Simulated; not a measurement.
The coordinates of a crystal:

```cif
data_structure
_symmetry_space_group_name_H-M 'P 1'
_symmetry_Int_Tables_number 1
_cell_length_a 3.5771
_cell_length_b 3.5771
_cell_length_c 6.4584
_cell_angle_alpha 90.000
_cell_angle_beta 90.000
_cell_angle_gamma 120.000
_cell_volume 71.57
loop_
_atom_site_label
_atom_site_type_symbol
_atom_site_fract_x
_atom_site_fract_y
_atom_site_fract_z
_atom_site_occupancy
Pt1 Pt 0.00000 0.00000 0.00000 1
S1 S 0.66667 0.33333 0.80990 1
S2 S 0.33333 0.66667 0.19010 1
```

Q: Before looking at a picture, describe the arrangement of atoms.

A: The structure is one of PtS₂. The atoms follow space group P-3m1 (No. 164); the Bravais lattice is primitive hexagonal. Its structure type: cadmium iodide (CdI₂, 1T) type. With Z = 1, the cell contains 1 Pt, 2 S. The neighbours of Pt are six S in a distorted octahedral arrangement at 2.40 Å. Each S is bonded to three Pt in a trigonal pyramidal arrangement at 2.40 Å. The contacts within bonding distance build PtS2 layers parallel to (001).

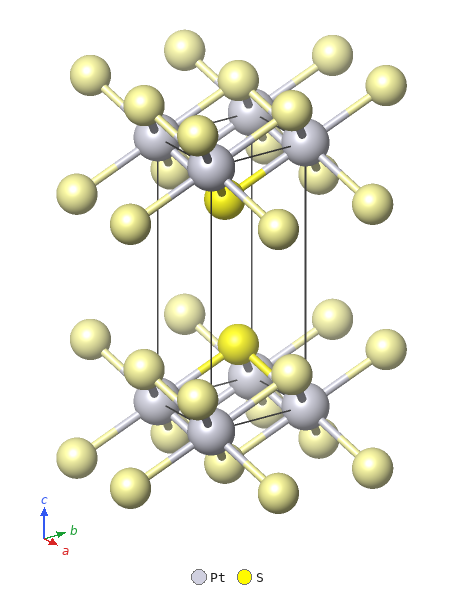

A ball-and-stick rendering, viewed slightly off an axis. The wireframe shows the conventional unit cell. Atoms just outside the outline that bond to atoms inside are added, in fainter colours. Colours: platinum light grey, sulfur yellow.

The cell started as a structure listed in the Materials Project. The picture shows the end point of a geometry optimisation with DFT PBE, scalar-relativistic, plane waves, PAW.

Run time: the PBE cell relaxation behind this (3 atoms in its input) took 51 s on one thread of Arm Neoverse V2. Command: `dft run input.yaml --threads 1 --pin off --max-ram 2048MiB --backend cpu --events-out ev --progress --plain --runs-dir out`. The host was shared with other jobs. The program was a development build.
